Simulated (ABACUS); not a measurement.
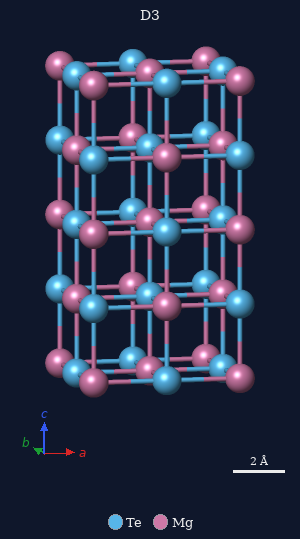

Solid MgTe (set up in Fm-3m), relaxed (cell and atoms) with several dispersion corrections. The picture shows the result with D3. Style: ball-and-stick. Shown: the conventional cell (4 times the calculation's cell), repeated 1 × 1 × 2 with one cell outlined, slightly off an axis. Lengths and directions refer to the drawn axes.

Computed with ABACUS 3.10.1: PBE, PseudoDojo NC SR 0.4.1 PBE standard. (plane-wave cutoff 1143 eV; k-point mesh 6 × 6 × 6; occupations fermi-dirac; smearing width 0.05 eV; basis pw; no spin polarisation)

```
dispersion correction  volume (Å³/atom)  a (Å)
                   D3            25.942  5.921
                   D2            26.221  5.942
               D3(BJ)            25.409  5.880
                 none                 ?      ?
           D3(BJ)+ABC            25.544  5.890
```

Estimate the missing row from the others, and compare with the calculation.

With none the volume is the largest of the series, above D2 (26.221). The calculation gives 26.708 Å³/atom (a = 5.978 Å). In order of volume: D3(BJ) < D3(BJ)+ABC < D3 < D2 < none; the spread is 5.1 %.

Time and hardware: 5 timed runs behind this (inputs of 2 atoms) took 7.8 to 14 s of wall time each (median 12 s), on 4 MPI ranks of Intel Xeon at 2.6 GHz (Ice Lake). Of these: PBE+D2 cell relaxation, 7.8 s; PBE+D3(BJ) cell relaxation, 13 s. The times give a sense of scale, and aren't a controlled comparison. The hosts were shared, so the times are rough.
